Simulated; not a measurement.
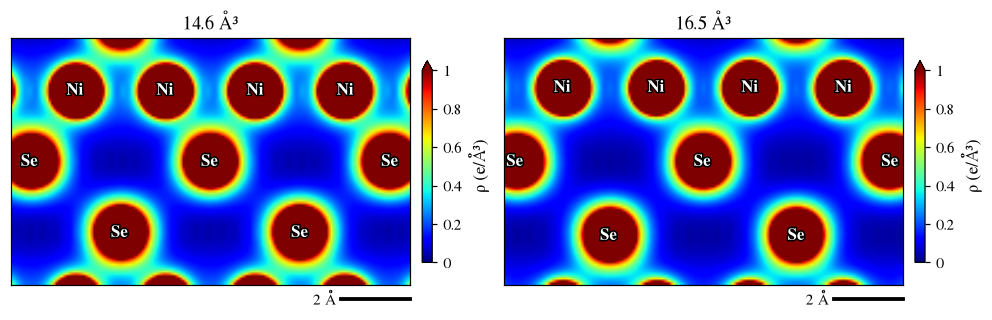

NiSe. The valence charge density (pseudo) of cells scaled evenly to different volumes (given per atom above each panel), on the (110) plane of each (indices in the axes of the cell below), at one length scale and on one colour scale.

Computed with an electronic-structure code, Kohn-Sham DFT of a periodic cell, revPBE, spin-orbit coupling, built-in PAW.

The density is the valence pseudo-density of a PAW calculation; it isn't the true density close to the nuclei.

The largest cell:

```cif
data_structure
_symmetry_space_group_name_H-M 'P 1'
_symmetry_Int_Tables_number 1
_cell_length_a 3.7331
_cell_length_b 3.7331
_cell_length_c 5.4613
_cell_angle_alpha 90.000
_cell_angle_beta 90.000
_cell_angle_gamma 120.000
_cell_volume 65.91
loop_
_atom_site_label
_atom_site_type_symbol
_atom_site_fract_x
_atom_site_fract_y
_atom_site_fract_z
_atom_site_occupancy
Se1 Se 0.66667 0.33333 0.75000 1
Se2 Se 0.33333 0.66667 0.25000 1
Ni1 Ni 0.00000 0.00000 0.50000 1
Ni2 Ni 0.00000 0.00000 0.00000 1
```

| volume (Å³/atom) | Ni–Se contact in the plane (Å) | ρ at its midpoint (e/Å³) | pressure (GPa) | 
| --- | --- | --- | --- |
| 14.61 | 2.451 | 0.447 | 10.5 | 
| 14.92 | 2.468 | ? | ? | 
| 16.48 | 2.551 | 0.375 | −3.8 | 

> Estimate the missing row, and compare with the calculation.

Over the known rows ln ρ falls by 1.76 per Å of Ni–Se distance (the line through the two), which gives 0.434 e/Å³ at 2.468 Å; the calculation gives 0.435 e/Å³. For the pressure, a straight line in volume between the neighbouring rows gives 8.1 GPa; the calculation gives 7.4, lower because pressure rises ever faster on compression.

Timing: 3 timed runs behind this (revPBE single point with spin-orbit coupling; inputs of 4 atoms) took 17 to 20 s of wall time each, on 2 threads of Arm Neoverse V1. Launch command: `dft run input.yaml --threads 2 --pin off --max-ram 5632MiB --backend cpu --events-out ev --progress --plain --runs-dir out`. The hosts were shared, and the program was a development build.
